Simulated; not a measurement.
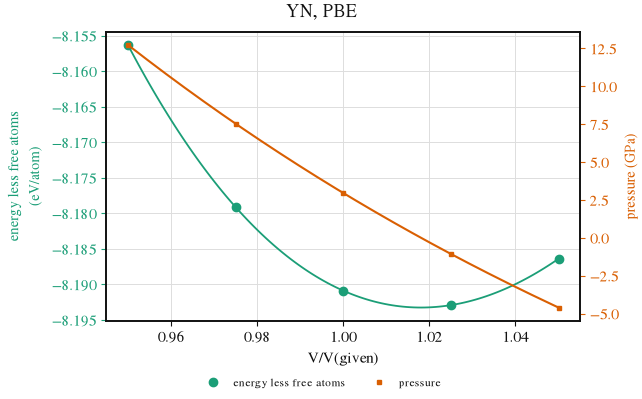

The figure shows the energy less free atoms and pressure against V/V(given) for YN, space group Fm-3m (No. 225).

Cell as given: a = 3.449 Å, b = 3.449 Å, c = 3.449 Å, α = 60.00°, β = 60.00°, γ = 60.00°; 2 atoms.

Calculation: periodic Kohn-Sham DFT of a crystal at fixed atoms, scaled to the stated factor times the given cell; pressure positive in compression, energy less spherical unpolarised free atoms. Level: PBE.

- method: all-electron LAPW
- relativity: scalar
- k mesh: 11×11×11
- occupations: Fermi–Dirac
- smearing width: 0.03 eV
- basis error target: 1 (meV/atom)
- nucleus: Gaussian

V(given) is 14.50 Å³/atom.

**Give the fitted equation-of-state parameters.**

A third-order Birch–Murnaghan fit gives V0 = 14.76 Å³/atom, B0 = 159 GPa and B′ = 4.2.

**What does the pressure do across the range?**

It falls from 12.7 GPa at V/V(given) 0.950 to −4.6 GPa at 1.050, and changes sign near 1.018.

Caveats: small gap, it may come from the mesh.

Run times: 5 timed runs behind this (inputs of 2 atoms) took 5.8 to 7.8 s of wall time each (median 7.3 s), on one thread (processor not recorded). Launch command: `dft run input.yaml --threads 1 --pin off --max-ram 2048MiB --backend cpu --events-out ev --progress --plain --runs-dir out`. The program was a development build.
